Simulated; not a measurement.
Input

```
crystal:
  lattice:
    - [4.7748, 0.0, 0.0]
    - [0.0, 4.7748, 0.0]
    - [0.0, 0.0, 4.7748]
  atoms:
    - { symbol: Cs, position: [0.5, 0.5, 0.5] }
    - { symbol: Pb, position: [0.0, 0.0, 0.0] }
    - { symbol: F, position: [0.5, 0.0, 0.0] }
    - { symbol: F, position: [0.0, 0.5, 0.0] }
    - { symbol: F, position: [0.0, 0.0, 0.5] }
basis:
  ecutwfc: 420
  fft_grid_basis: typed
kpoints:
  mp_grid: { grid: [6, 6, 6] }
hamiltonian:
  xc: pbe
  pseudopotentials: { kind: paw }
scf:
  occupations: { method: gaussian, width: 0.05 }
output:
  forces: true
  stress: true
  eigenvalues: true
  bader: true
  write_density: true
  volumetric_format: npy
  elf: true
```

Run with:

```sh
dft run input.yaml --threads 1 --pin off --max-ram 3072MiB --backend cpu --events-out ev --progress --plain --runs-dir out
```

The picture shows the conventional cell (a = 4.77 Å, b = 4.77 Å, c = 4.77 Å, α = 90.00°, β = 90.00°, γ = 90.00°).

Space group Pm-3m; the calculation finds a residual pressure of about 4 GPa at this fixed cell.

Method: DFT PBE, scalar-relativistic, plane waves, PAW.

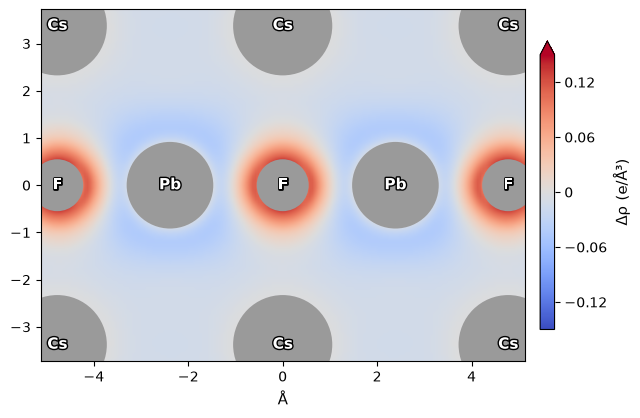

CsPbF$_{3}$. Deformation density (self-consistent density less superposed neutral spherical atoms): a map on the (110) plane of the conventional cell, with grey discs over the atomic cores. Cores are masked to 1.0 Å (Cs), 0.9 Å (Pb) and 0.6 Å (F).

Core electrons are frozen (PAW), so the fields are smoothed inside the atomic spheres.

Q: Where does charge go when the atoms form this crystal?

A: F–Pb (2.39 Å): Δρ is −0.015 e/Å³ at the midpoint, so little or no bond charge builds up halfway.
Cs–F (3.38 Å): Δρ is −0.007 e/Å³ at the midpoint, so little or no bond charge builds up halfway.
Over the whole cell, outside the masked cores, the largest gain lies at the edge of the masked core of F, and the largest loss, 0.04 e/Å³, lies 1.3 Å from a lead nucleus and 2.0 Å from a fluorine one.
The rearranged charge, half the integral of |Δρ|, is about 0.22 e an atom.
Bader charges: Cs +0.90, Pb +1.53 and F −0.81 e.

Q: Does the calculation give a gap?

A: It is gapped, with a Kohn–Sham gap of 2.6 eV on the k-point mesh.

Run time: 39 s on 1 thread of Arm Neoverse N1 (shared host), peak memory 0.37 GiB.
